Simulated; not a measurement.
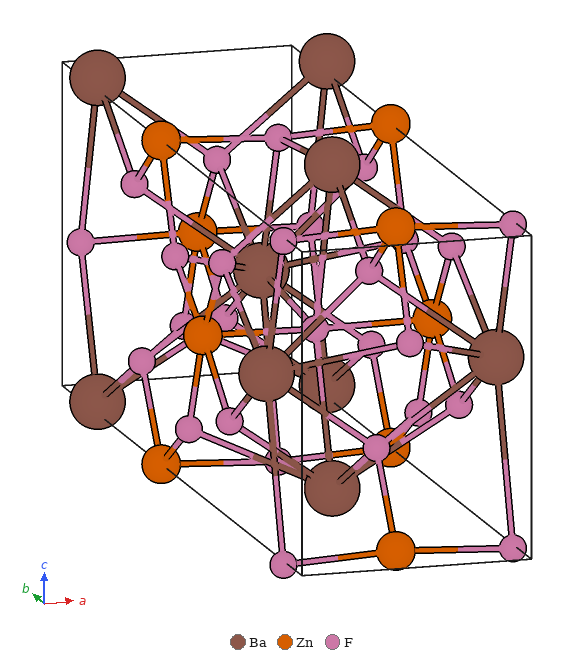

An orthographic ball-and-stick view of the structure, slightly off an axis. The frame is the conventional unit cell; atoms at its boundary are shown with their periodic copies.

The composition is BaZnF4.

What is the coordination of Ba?

Answer. Eleven F.

How do the bonded atoms link up through the crystal?

Answer. With all bonds counted the structure is a three-dimensional framework. Leaving out the bonds to Ba, what remains is ZnF4 layers parallel to (010).

Provenance: a measured structure from the Crystallography Open Database, scaled to 104.0 % of the listed volume; not relaxed. It was the input of a calculation with the program.

Time and hardware: the run behind this (12 atoms in its input) took 2.8 min on one thread (processor not recorded). The program was a development build.
